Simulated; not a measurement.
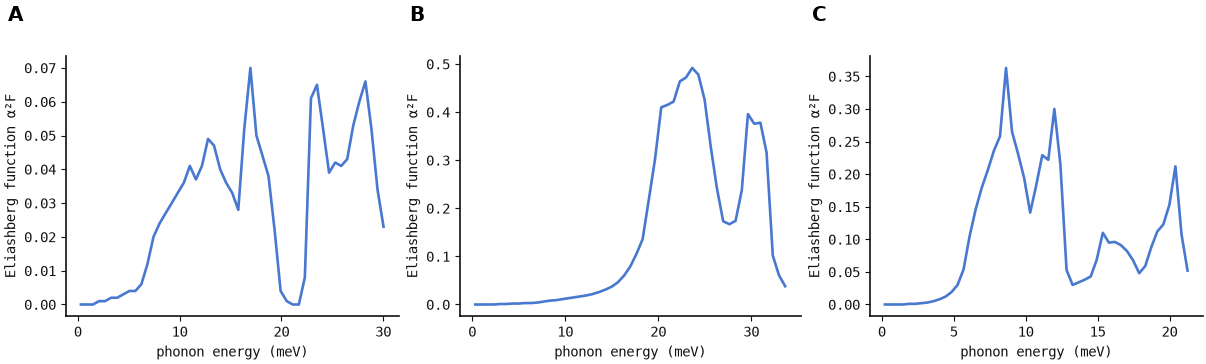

Each panel shows the Eliashberg function α²F against phonon energy for one of these solids: CuPd, Pm-3m (No. 221), 13.0 Å³/atom; InPd, Pm-3m (No. 221), 17.1 Å³/atom; Mo, Im-3m (No. 229), 15.3 Å³/atom.

How it was computed, with an electronic-structure code: plane-wave density functional theory, PAW datasets, Methfessel-Paxton smearing 0.2 eV: Eliashberg function alpha2F from a displaced supercell, averaged over each step of the axis. Level: PBEsol, no spin polarisation.

### Match the panels to the solids.

A is CuPd (Eliashberg function α²F from 0.000 to 0.070); B is Mo (Eliashberg function α²F from 0.000 to 0.492); C is InPd (Eliashberg function α²F from 0.000 to 0.363).

For CuPd, limits of the calculation: not converged in the fine mesh; small supercell, couplings not converged in it.

For InPd, limits of the calculation: no spin-orbit coupling, which matters for these elements; not converged in the fine mesh; small supercell, couplings not converged in it.

For Mo, limits of the calculation: not converged in the fine mesh; small supercell, couplings not converged in it.

Cost: 3 timed runs behind this (PBEsol phonon) took 43 s to 2.7 min of wall time each, on 8 threads of various Intel Xeon processors. Launch command: `dft run input.yaml --threads 8 --pin off --max-ram 15360MiB --backend cpu --events-out ev --progress --plain --runs-dir out`. The hosts were shared, and the program was a development build.
